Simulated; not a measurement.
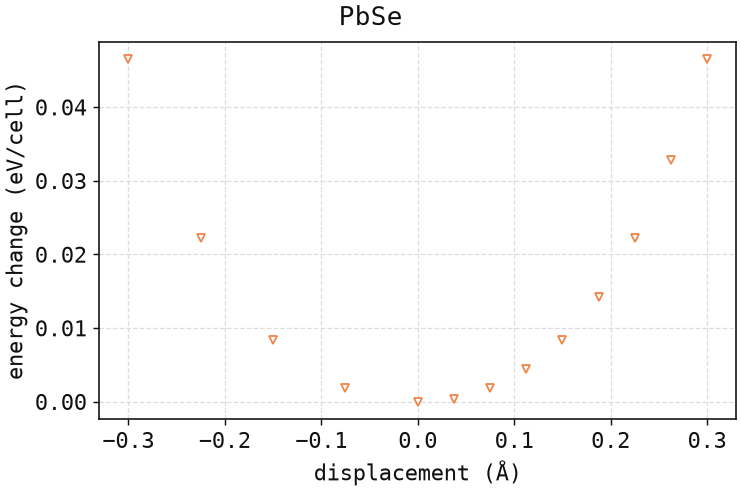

Plotted: energy change against displacement for PbSe, space group Fm-3m (No. 225).

Starting cell:
```
CELL_PARAMETERS angstrom
0.00000 3.06215 3.06215
3.06215 0.00000 3.06215
3.06215 3.06215 0.00000
ATOMIC_POSITIONS crystal
Pb 0.00000 0.00000 0.00000
Se 0.50000 0.50000 0.50000
```

Calculation: all atoms of one element of a crystal moved along a line, all else fixed, by plane-wave density functional theory with PAW datasets, free energies less that of the undisturbed cell, pressure positive in compression; scalar-relativistic. Level: PBE, no spin polarisation.

wave cutoff 420 eV; k mesh 10×10×10; occupations Gaussian; smearing width 0.03 eV; k shift (0, 0, 0) (mesh steps); start as given; moved element Pb; direction (0.5774, 0.5774, 0.5774) (Cartesian unit vector).

The points at displacement −0.225, −0.075, 0.15 and 0.3 follow from computed ones by symmetry.

From this curve and the settings, what does the calculation give for the force along the direction (sum over moved atoms), pressure and gap on the k mesh at the same points?

The force along the direction (sum over moved atoms) falls from 0.4072 eV/Å at displacement −0.3000 Å to −0.4072 eV/Å at 0.3000 Å, and changes sign near 0.000 Å. The pressure goes from 3.640 GPa at displacement −0.3000 Å to 3.640 GPa at 0.3000 Å, not monotonically, with a low of 2.353 GPa at 0.0000 Å. The gap on the k mesh stays open and runs from 0.604 eV at displacement −0.3000 Å to 0.604 eV at 0.3000 Å, with its least value, 0.291 eV, at 0.0000 Å.

```json
{"displacement (Å)": "-0.3000", "force along the direction (sum over moved atoms) (eV/Å)": "0.4072", "pressure (GPa)": "3.640", "gap on the k mesh (eV)": "0.604"}
{"displacement (Å)": "-0.2250", "force along the direction (sum over moved atoms) (eV/Å)": "0.2461", "pressure (GPa)": "3.074", "gap on the k mesh (eV)": "0.505"}
{"displacement (Å)": "-0.1500", "force along the direction (sum over moved atoms) (eV/Å)": "0.1296", "pressure (GPa)": "2.669", "gap on the k mesh (eV)": "0.406"}
{"displacement (Å)": "-0.0750", "force along the direction (sum over moved atoms) (eV/Å)": "0.0518", "pressure (GPa)": "2.429", "gap on the k mesh (eV)": "0.325"}
{"displacement (Å)": "0.0000", "force along the direction (sum over moved atoms) (eV/Å)": "0.0000", "pressure (GPa)": "2.353", "gap on the k mesh (eV)": "0.291"}
{"displacement (Å)": "0.0375", "force along the direction (sum over moved atoms) (eV/Å)": "-0.0236", "pressure (GPa)": "2.371", "gap on the k mesh (eV)": "0.300"}
{"displacement (Å)": "0.0750", "force along the direction (sum over moved atoms) (eV/Å)": "-0.0518", "pressure (GPa)": "2.429", "gap on the k mesh (eV)": "0.325"}
{"displacement (Å)": "0.1125", "force along the direction (sum over moved atoms) (eV/Å)": "-0.0864", "pressure (GPa)": "2.528", "gap on the k mesh (eV)": "0.362"}
{"displacement (Å)": "0.1500", "force along the direction (sum over moved atoms) (eV/Å)": "-0.1296", "pressure (GPa)": "2.669", "gap on the k mesh (eV)": "0.406"}
{"displacement (Å)": "0.1875", "force along the direction (sum over moved atoms) (eV/Å)": "-0.1824", "pressure (GPa)": "2.851", "gap on the k mesh (eV)": "0.455"}
{"displacement (Å)": "0.2250", "force along the direction (sum over moved atoms) (eV/Å)": "-0.2461", "pressure (GPa)": "3.074", "gap on the k mesh (eV)": "0.505"}
{"displacement (Å)": "0.2625", "force along the direction (sum over moved atoms) (eV/Å)": "-0.3211", "pressure (GPa)": "3.337", "gap on the k mesh (eV)": "0.555"}
{"displacement (Å)": "0.3000", "force along the direction (sum over moved atoms) (eV/Å)": "-0.4072", "pressure (GPa)": "3.640", "gap on the k mesh (eV)": "0.604"}
```

Caveats: reference crystal is not relaxed.

Cost: 9 of the runs behind this (PBE single point; inputs of 2 atoms) took 4.1 to 16 s of wall time each (median 11 s), on one thread of Arm Neoverse V1. Launch command: `dft run input.yaml --threads 1 --pin off --max-ram 2560MiB --backend cpu --events-out ev --progress --plain --runs-dir out`. The hosts were shared, and the program was a development build.
